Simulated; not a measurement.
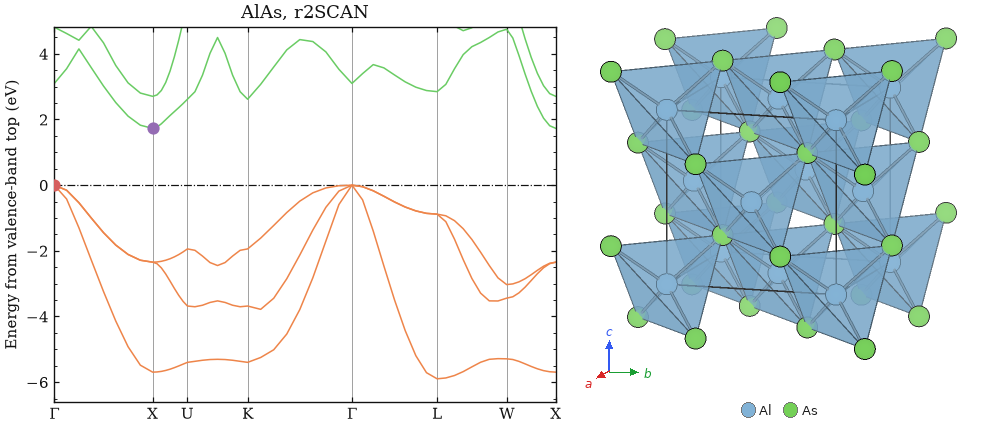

Write a caption that states what the plot shows.

Band structure of AlAs, space group F-43m (No. 216), 2 atoms in the cell, beside the structure. Level of theory: DFT with r2SCAN, PAW plane waves, no spin polarisation, 8×8×8 k mesh, 500 eV cutoff. Energies are counted from the top of the valence band. The path runs straight from each named point to the next.

A semiconductor. The gap along this path is 1.73 eV and indirect, from the valence-band top at Γ to the conduction-band bottom at X; the smallest direct gap is 3.10 eV, at Γ. Three bands meet at the valence-band top at Γ: it is triply degenerate (spin aside). The top valence band spans 3.0 eV and the lowest conduction band 3.0 eV. The direct gaps are 4.56 eV at K, 3.73 eV at L and 3.10 eV at Γ.

The run behind this (2 atoms in its input) took 21 s (wall time) on one thread (processor not recorded). The program was a development build.
